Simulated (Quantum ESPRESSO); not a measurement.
## Electronic-structure run of Bi (part 2 of 2)

Bi (Im-3m, 1 atom in the cell); Kohn-Sham DFT of a periodic cell, PBE, SG15 PBE 1.2, no spin polarisation (Quantum ESPRESSO 7.5); cutoff 897.98 eV, 9×9×9 k-mesh, fermi-dirac of 0.05 eV. The structure derives from a Materials Project entry.

Geometry of the input (Å; fractional positions):
```
-1.9814  1.9814  1.9814
1.9814  -1.9814  1.9814
1.9814  1.9814  -1.9814
Bi 0.0000  0.0000  0.0000
```

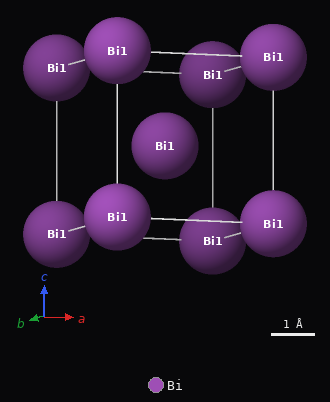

*The structure as given in the input (spheres-only view of the cell 2 times as large as that of the calculation, set on its symmetry axes, seen at an oblique angle; atoms are numbered from 1 in the order of the input). An atom can appear more than once, as a periodic image.*

Output, continued
```
   -10.5573 -10.5405 -10.4846 -10.4383 -10.4274  -0.3567  13.5136  15.7861
    16.7199  21.0560  21.2794  23.0026  23.9250

          k = 0.2887 0.1925 0.0962 (  1915 PWs)   bands (ev):

   -10.5668 -10.5247 -10.4452 -10.4325 -10.4219   0.4801  10.9402  14.2409
    16.0281  20.1561  21.5881  22.8051  25.7490

          k = 0.3849 0.2887 0.0962 (  1904 PWs)   bands (ev):

   -10.5768 -10.5193 -10.4393 -10.4339 -10.3716   1.5256   8.6601  13.2838
    15.5160  19.5597  21.6098  23.3752  26.1284

          k = 0.4811 0.3849 0.0962 (  1900 PWs)   bands (ev):

   -10.5808 -10.5206 -10.4364 -10.4321 -10.3513   2.1215   7.6286  12.9639
    15.3300  19.3608  21.5081  24.2793  25.4177

          k = 0.3849 0.1925 0.1925 (  1900 PWs)   bands (ev):

   -10.5629 -10.5094 -10.4447 -10.4392 -10.3887   1.3906   9.5269  12.1474
    15.3588  20.5706  21.7403  24.8664  25.7212

          k = 0.4811 0.2887 0.1925 (  1896 PWs)   bands (ev):

   -10.5636 -10.4957 -10.4468 -10.4317 -10.3772   2.2177   8.4187  10.9984
    15.0005  20.5012  22.7276  24.7125  24.9890

          k = 0.5774 0.2887 0.2887 (  1881 PWs)   bands (ev):

   -10.5585 -10.4664 -10.4664 -10.4068 -10.4068   2.5242   9.2157   9.2157
    14.8327  21.1502  23.1793  23.1793  28.1604

          k = 0.1925 0.1925 0.1925 (  1922 PWs)   bands (ev):

   -10.5519 -10.5519 -10.4344 -10.4344 -10.4323   0.2746  11.5550  14.8608
    14.8608  22.2567  22.2567  23.6929  24.3240

          k = 0.2887 0.2887 0.1925 (  1905 PWs)   bands (ev):

   -10.5624 -10.5288 -10.4382 -10.4323 -10.3944   1.2090   9.6537  13.0006
    14.1028  22.1316  22.9716  24.6204  25.2952

          k = 0.3849 0.3849 0.1925 (  1893 PWs)   bands (ev):

   -10.5682 -10.5123 -10.4328 -10.4321 -10.3790   2.0749   8.2124  12.0778
    13.6961  21.7829  23.0366  25.3902  26.3547

          k =-0.0000-0.0000 0.1925 (  1913 PWs)   bands (ev):

   -10.5352 -10.5352 -10.5298 -10.4406 -10.4244  -0.5751  15.0161  16.3024
    16.3024  20.7006  22.4759  22.4759  23.6691

          k = 0.3849 0.2887 0.2887 (  1906 PWs)   bands (ev):

   -10.5504 -10.5088 -10.4348 -10.4347 -10.3972   2.0257   8.9155  11.2863
    13.0056  23.3974  24.4670  26.1617  26.3254

          k = 0.4811 0.3849 0.2887 (  1897 PWs)   bands (ev):

   -10.5481 -10.4846 -10.4384 -10.4301 -10.4130   2.4246   8.7323  10.3959
    12.7320  23.5550  25.3630  26.2085  26.2895

          k = 0.0000-0.0962 0.2887 (  1913 PWs)   bands (ev):

   -10.5438 -10.5163 -10.4699 -10.4548 -10.4295   0.0760  12.5138  15.0901
    15.6537  19.9238  21.8664  22.0471  25.9333

          k =-0.0000-0.1925 0.3849 (  1898 PWs)   bands (ev):

   -10.5562 -10.5119 -10.4534 -10.4369 -10.3979   1.0643   9.8364  14.0710
    15.1801  19.8985  21.4205  21.5823  26.1884

          k = 0.0962-0.0962 0.3849 (  1903 PWs)   bands (ev):

   -10.5353 -10.5010 -10.4624 -10.4436 -10.4201   0.8905  10.8603  13.2395
    15.3278  19.4552  21.0418  24.0837  25.2826

          k = 0.0000-0.2887 0.4811 (  1905 PWs)   bands (ev):

   -10.5643 -10.5195 -10.4480 -10.4362 -10.3502   2.0264   7.9677  13.5127
    14.8807  19.8381  21.0841  22.3723  24.3599

          k = 0.0962-0.1925 0.4811 (  1903 PWs)   bands (ev):

   -10.5392 -10.5045 -10.4590 -10.4403 -10.3736   1.8914   9.0292  12.0193
    15.2037  19.7678  20.7181  23.8427  24.1281

          k =-0.7698-0.2887-0.2887 (  1895 PWs)   bands (ev):

   -10.5417 -10.5082 -10.4654 -10.4287 -10.3544   2.4468   8.1260  11.6492
    15.1305  19.8892  21.3449  22.4072  23.8782

          k =-0.6736-0.1925-0.2887 (  1898 PWs)   bands (ev):

   -10.5326 -10.4969 -10.4782 -10.4096 -10.3736   2.5920   8.8644  10.1221
    15.5160  20.2818  20.3323  21.8346  27.3358

          k = 0.3849 0.3849 0.3849 (  1908 PWs)   bands (ev):

   -10.5048 -10.5048 -10.4408 -10.4318 -10.4318   2.4772   9.2614  10.8312
    10.8312  26.6680  26.6680  26.8349  28.2226

          k = 0.0000 0.0000 0.3849 (  1918 PWs)   bands (ev):

   -10.4859 -10.4859 -10.4811 -10.4729 -10.4436   0.7065  12.1324  13.8923
    13.8923  18.3984  23.8196  23.8196  25.0747

          k =-0.0000-0.0962 0.4811 (  1904 PWs)   bands (ev):

   -10.5054 -10.4904 -10.4688 -10.4486 -10.4049   1.6510  10.2973  12.8943
    13.4013  18.1297  23.2925  23.6339  23.7339

          k = 0.0000-0.1925 0.5774 (  1895 PWs)   bands (ev):

   -10.5183 -10.4970 -10.4850 -10.4277 -10.3561   2.5453   8.6630  12.3498
    13.2852  18.9235  21.2917  23.1598  23.2821

          k = 0.0962-0.0962 0.5774 (  1885 PWs)   bands (ev):

   -10.5197 -10.4950 -10.4741 -10.4157 -10.3739   2.5518   9.5117  11.2510
    13.5313  17.9372  21.0107  23.0020  26.6272

          k =-0.7698-0.1925-0.1925 (  1883 PWs)   bands (ev):

   -10.5224 -10.5083 -10.4749 -10.3968 -10.3603   3.0244   9.0512  10.5968
    13.6937  18.5378  19.5049  22.7898  26.4958

          k =-0.0000-0.0000 0.5774 (  1886 PWs)   bands (ev):

   -10.5281 -10.4996 -10.4187 -10.4187 -10.4084   2.5107  10.5405  11.9074
    11.9074  16.8737  20.7870  26.2275  26.3623

          k = 0.0000-0.0962 0.6736 (  1906 PWs)   bands (ev):

   -10.5412 -10.5267 -10.4191 -10.3942 -10.3628   3.2884   9.6719  11.3681
    11.8092  16.9644  18.6462  25.8654  26.2391

          k =-0.7698-0.0962-0.0962 (  1905 PWs)   bands (ev):

   -10.5450 -10.5450 -10.4083 -10.3658 -10.3658   3.6443  10.1859  10.1859
    12.0051  17.1691  17.1691  25.7913  28.2744

          k = 0.0000 0.0000 0.7698 (  1910 PWs)   bands (ev):

   -10.5593 -10.5549 -10.3681 -10.3681 -10.3664   3.9299  10.5203  10.8304
    10.8304  16.1237  16.7371  27.5209  29.3122

     the Fermi energy is    12.5154 ev

!    total energy              =    -135.90089362 Ry
     estimated scf accuracy    <          2.4E-12 Ry
     smearing contrib. (-TS)   =      -0.00030317 Ry
     internal energy E=F+TS    =    -135.90059046 Ry

     The total energy is F=E-TS. E is the sum of the following terms:
     one-electron contribution =     -36.90216157 Ry
     hartree contribution      =      26.06023087 Ry
     xc contribution           =     -15.71723710 Ry
     ewald contribution        =    -109.34142265 Ry

     convergence has been achieved in   8 iterations

     Forces acting on atoms (cartesian axes, Ry/au):

     atom    1 type  1   force =     0.00000000    0.00000000    0.00000000

     Total force =     0.000000     Total SCF correction =     0.000000

     Computing stress (Cartesian axis) and pressure

          total   stress  (Ry/bohr**3)                   (kbar)     P=        8.46
   0.00005754   0.00000000   0.00000000            8.46        0.00        0.00
  -0.00000000   0.00005754  -0.00000000           -0.00        8.46       -0.00
   0.00000000  -0.00000000   0.00005754            0.00       -0.00        8.46

=------------------------------------------------------------------------------=
   JOB DONE.
=------------------------------------------------------------------------------=
```

File pp_density.out
```
This program is part of the open-source Quantum ESPRESSO suite
     for quantum simulation of materials; please cite
         "P. Giannozzi et al., J. Phys.:Condens. Matter 21 395502 (2009);
         "P. Giannozzi et al., J. Phys.:Condens. Matter 29 465901 (2017);
         "P. Giannozzi et al., J. Chem. Phys. 152 154105 (2020);
          URL
     in publications or presentations arising from this work. More details at

     ./tmp/pwscf.save/

     IMPORTANT: XC functional enforced from input :
     Exchange-correlation= PBE
                           (   1   4   3   4   0   0   0)
     Any further DFT definition will be discarded
     Please, verify this is what you really want

     G-vector sticks info
     --------------------
     sticks:   dense  smooth     PW     G-vecs:    dense   smooth      PW
     Sum         841     841    261                15299    15299    2587

     Using Slab Decomposition

     Calling punch_plot, plot_num =   0
     Writing data to file  density.dat
     Reading data from file  density.dat

     Writing data to be plotted to file density.cube
     Plot Type: 3D                     Output format: Gaussian cube

=------------------------------------------------------------------------------=
   JOB DONE.
=------------------------------------------------------------------------------=
```

File pp_potential.out
```
This program is part of the open-source Quantum ESPRESSO suite
     for quantum simulation of materials; please cite
         "P. Giannozzi et al., J. Phys.:Condens. Matter 21 395502 (2009);
         "P. Giannozzi et al., J. Phys.:Condens. Matter 29 465901 (2017);
         "P. Giannozzi et al., J. Chem. Phys. 152 154105 (2020);
          URL
     in publications or presentations arising from this work. More details at

     ./tmp/pwscf.save/

     IMPORTANT: XC functional enforced from input :
     Exchange-correlation= PBE
                           (   1   4   3   4   0   0   0)
     Any further DFT definition will be discarded
     Please, verify this is what you really want

     G-vector sticks info
     --------------------
     sticks:   dense  smooth     PW     G-vecs:    dense   smooth      PW
     Sum         841     841    261                15299    15299    2587

     Using Slab Decomposition

     Calling punch_plot, plot_num =  11
     Writing data to file  potential.dat
     Reading data from file  potential.dat

     Writing data to be plotted to file potential.cube
     Plot Type: 3D                     Output format: Gaussian cube

=------------------------------------------------------------------------------=
   JOB DONE.
=------------------------------------------------------------------------------=
```

File pp_elf.out
```
This program is part of the open-source Quantum ESPRESSO suite
     for quantum simulation of materials; please cite
         "P. Giannozzi et al., J. Phys.:Condens. Matter 21 395502 (2009);
         "P. Giannozzi et al., J. Phys.:Condens. Matter 29 465901 (2017);
         "P. Giannozzi et al., J. Chem. Phys. 152 154105 (2020);
          URL
     in publications or presentations arising from this work. More details at

     ./tmp/pwscf.save/

     IMPORTANT: XC functional enforced from input :
     Exchange-correlation= PBE
                           (   1   4   3   4   0   0   0)
     Any further DFT definition will be discarded
     Please, verify this is what you really want

     G-vector sticks info
     --------------------
     sticks:   dense  smooth     PW     G-vecs:    dense   smooth      PW
     Sum         841     841    261                15299    15299    2587

     Using Slab Decomposition

     Calling punch_plot, plot_num =   8
     Message from routine do_elf_kin:
     elf/kin + US not fully implemented
     Writing data to file  elf.dat
     Reading data from file  elf.dat

     Writing data to be plotted to file elf.cube
     Plot Type: 3D                     Output format: Gaussian cube

=------------------------------------------------------------------------------=
   JOB DONE.
=------------------------------------------------------------------------------=
```

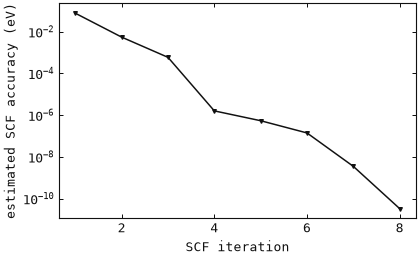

*Convergence of the self-consistent field: estimated SCF accuracy against the iteration.*

The field takes 8 iterations in all.

Summary

- outcome: converged
- space group (tolerance 0.01 Å): Im-3m (229)
- electrons treated: 15
- free energy: −1849.0259 eV
- Fermi energy: 12.515 eV
- gap on the k-point mesh: none (metallic)
- pressure: 0.85 GPa
- largest force (length of the vector): under 0.001 eV/Å
- hardware: 1 thread of Arm Neoverse V1, 24 GiB of memory available, shared host
- wall time: 37 s
- peak memory: 0.09 GiB

Spin–orbit coupling is left out, which matters for Bi.
